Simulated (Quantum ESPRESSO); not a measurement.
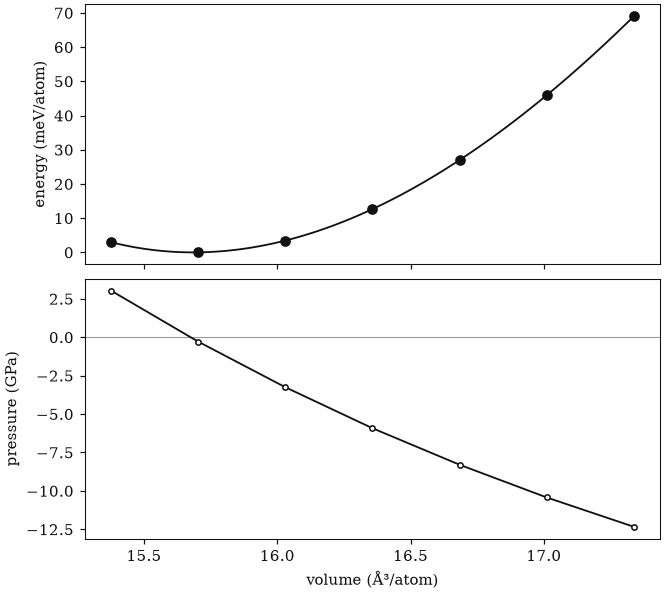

Caption: Energy and pressure against volume for La₂O₃, space group P-3m1 (No. 164).

A third-order Birch–Murnaghan fit gives V0 = 15.69 Å³/atom, B0 = 152 GPa and B′ = 4.3. The energy is 3.00 meV/atom at volume 15.38 Å³/atom and 69.08 meV/atom at 17.34 Å³/atom; the lowest computed point is at volume 15.70 Å³/atom (0.01 meV/atom), in a single well. The pressure falls from 3.04 GPa at volume 15.38 Å³/atom to −12.34 GPa at 17.34 Å³/atom, and changes sign near 15.67 Å³/atom.

Method: plane-wave DFT, no spin polarisation; energies at scaled volumes of the given cell, shape and fractions fixed, counted from the fit's minimum, third-order Birch-Murnaghan fit (Quantum ESPRESSO 7.5). Level: LDA.

```json
{"setting": "k mesh", "value": "8×8×5"}
{"setting": "occupations", "value": "Fermi–Dirac"}
{"setting": "smearing width", "value": "0.05 eV"}
{"setting": "potentials", "value": "GBRV 1.5 LDA"}
{"setting": "wave cutoff", "value": "612.3 eV"}
{"setting": "density cutoff", "value": "4898 eV"}
```

The given structure:
```xyz
5
Lattice="3.9308 0.0000 0.0000 -1.9654 3.4042 0.0000 0.0000 0.0000 6.1120" Properties=species:S:1:pos:R:3 pbc="T T T"
La    0.0000    2.2694    1.5050
La    1.9654    1.1347    4.6070
O     0.0000    0.0000    0.0000
O     0.0000    2.2694    3.9477
O     1.9654    1.1347    2.1643
```

Caveats: the atomic fractions, and in a volume scan the shape, are frozen while scaling, which makes layered, chain and framework solids too stiff.

Run time: the LDA equation of state behind this (5 atoms in its input) took 7.9 min on 2 MPI ranks of Arm Neoverse V2. The command was `OMP_NUM_THREADS=1 mpirun -n 2 pw.x -nk 2 -in pw.in > pw.out`. The host was shared with other jobs.
